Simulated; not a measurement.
System: Al₃Cu, space group P4/mmm (No. 123).

Starting cell:
```xyz
4
Lattice="2.7797 0.0000 0.0000 0.0000 2.7797 0.0000 0.0000 0.0000 7.6030" Properties=species:S:1:pos:R:3 pbc="T T T"
Al    0.0000    0.0000    3.8015
Al    1.3898    1.3898    1.6779
Al    1.3898    1.3898    5.9251
Cu    0.0000    0.0000    0.0000
```

Method: one atom of a crystal moved along a line, all else fixed, by plane-wave density functional theory with PAW datasets, free energies less that of the undisturbed cell; scalar-relativistic. Level: PBEsol, no spin polarisation.

wave cutoff 420 eV; k mesh 18×18×6; occupations Gaussian; smearing width 0.15 eV; k shift (0, 0, 0) (mesh steps); start relaxed; moved atom 4; direction (0, 0, 1) (Cartesian unit vector).

Describe the result: the energy change against displacement. The displacement takes the values −0.2000, −0.0667, 0.0000, 0.1333 Å.

The energy rises on both sides of the starting structure, which is therefore the lowest of these points. The energy change is 0.1213 eV/cell at displacement −0.2000 Å and 0.0537 eV/cell at 0.1333 Å; the lowest computed point is at displacement 0.0000 Å (0.0000 eV/cell).

```csv
displacement (Å),energy change (eV/cell)
-0.2000,0.1213
-0.0667,0.0134
0.0000,0.0000
0.1333,0.0537
```

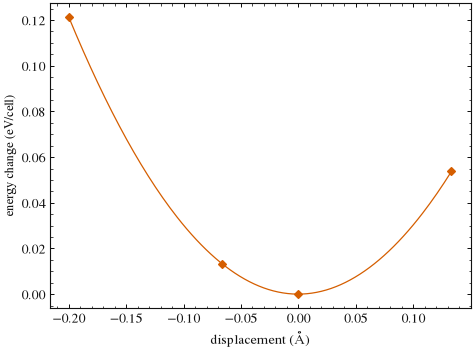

Time and hardware: 4 of the runs behind this (PBEsol single point; inputs of 4 atoms) took 36 to 42 s of wall time each, on 1 to 2 threads of AMD EPYC (Zen 3) or Arm Neoverse N1. Launch command of the longest: `dft run input.yaml --threads 1 --pin off --max-ram 2560MiB --backend cpu --events-out ev --progress --plain --runs-dir out`. The hosts were shared with other jobs. The program was a development build.
